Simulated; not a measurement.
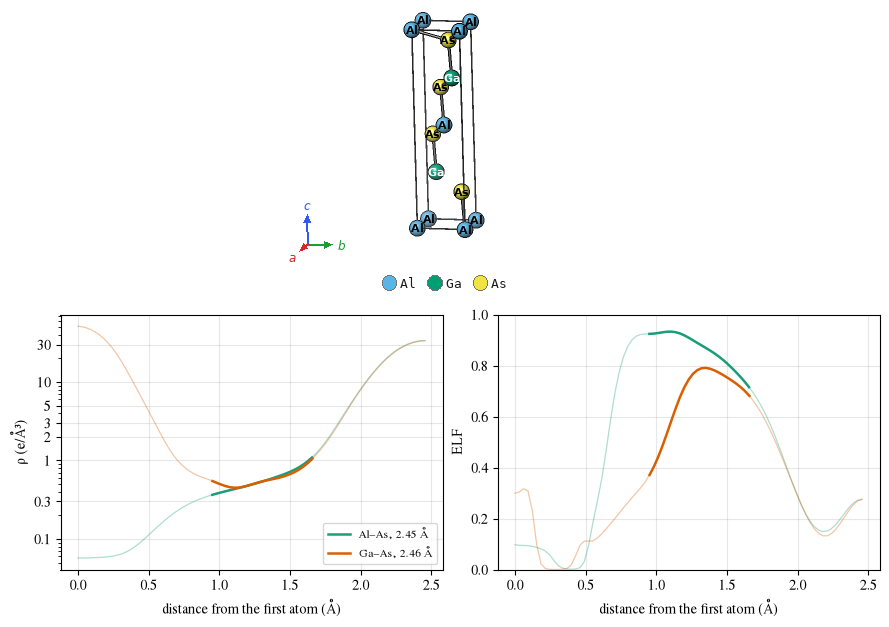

*AlGaAs₂. Valence pseudo-density and ELF along straight lines between neighbouring atoms. Thin, pale parts lie inside the atomic spheres. The structure is drawn too.*

Space group R3m; a cell that goes back to a database of computed crystals (as listed there, or changed since), not necessarily the ambient phase.

Computed with DFT r2SCAN, scalar-relativistic, plane waves, PAW.

The density is the valence pseudo-density of a PAW calculation; it isn't the true density close to the nuclei.

What kind of bonding do the profiles show?

Answer. Al–As (2.45 Å): ρ is about 0.49 e/Å³ halfway; the ELF peaks at about 0.95 between the atoms (a covalent bond).
Ga–As (2.46 Å): ρ at the midpoint is about 0.49 e/Å³; the ELF peaks at about 0.80 between the atoms; localised, covalent bonding.

Run time: the r2SCAN single point behind this (8 atoms in its input) took 4.7 min on 2 threads of AMD EPYC (Zen 3), with a peak memory of 1.4 GiB. The host was shared, and the program was a development build.
